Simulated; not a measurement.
Input file:

```
crystal:
  lattice:
    - [0.0, 2.9615796394, 2.9615796394]
    - [2.9615796394, 0.0, 2.9615796394]
    - [2.9615796394, 2.9615796394, 0.0]
  atoms:
    - { symbol: Hg, position: [0.0, 0.0, 0.0] }
    - { symbol: Se, position: [0.5, 0.5, 0.5] }
hamiltonian:
  xc: pbesol
  pseudopotentials: { kind: paw }
kpoints:
  mp_grid: { grid: [8, 8, 8] }
scf:
  occupations: { method: fermi_dirac, width: 0.05 }
output:
  forces: true
  stress: true
  eigenvalues: true
  write_density: true
  write_potential: true
  elf: true
  volumetric_format: npy
```

Launched as:

```sh
dft run input.yaml --threads 2 --pin off --max-ram 5632MiB --backend cpu --events-out ev --progress --plain --runs-dir out
```

Below, planes, directions and counts refer to the conventional cell (a = 5.92 Å, b = 5.92 Å, c = 5.92 Å, α = 90.00°, β = 90.00°, γ = 90.00°).

Space group Fm-3m; a structure from a database of computed crystals, not necessarily the ambient phase; computed pressure about −7 GPa in this cell.

The calculation used an electronic-structure code, Kohn-Sham DFT of a periodic cell, PBEsol, built-in PAW.

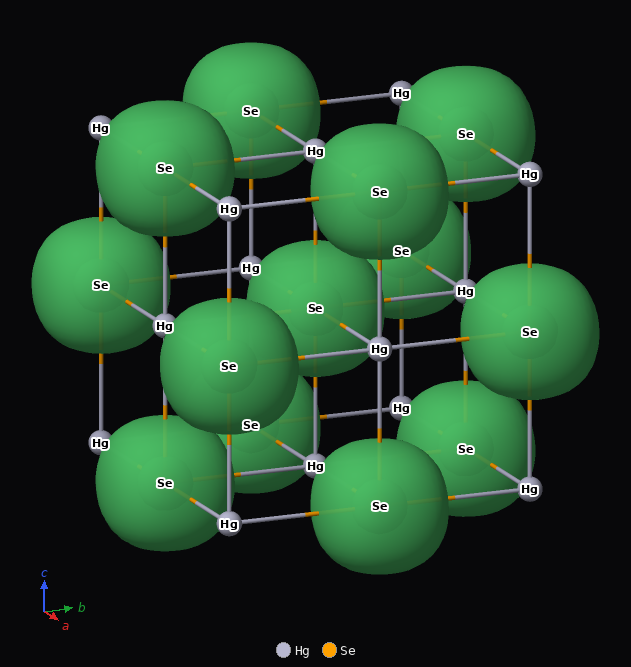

HgSe. Isosurface of the electron localisation function at 0.6 (green), seen slightly off an axis. Core shells and regions of very low density are left out. Sticks mark near contacts.

Describe the localisation domains.

Answer. The ELF exceeds this value in four regions wrapped around Se (the valence shell of each), counted in one cell of 8 atoms. Any copies at cell faces, edges or corners count once. Along the contacts the grid gives the following. Hg–Se (2.96 Å): the ELF is about 0.25 at the midpoint.

Does the calculation give a band gap?

Answer. It has no gap at the Fermi level in this calculation.

The PBEsol single point behind this (2 atoms in its input) took 0.79 s on 2 threads of Intel Xeon 6975P-C (Granite Rapids), with a peak memory of 0.39 GiB. The host was shared, and the program was a development build.
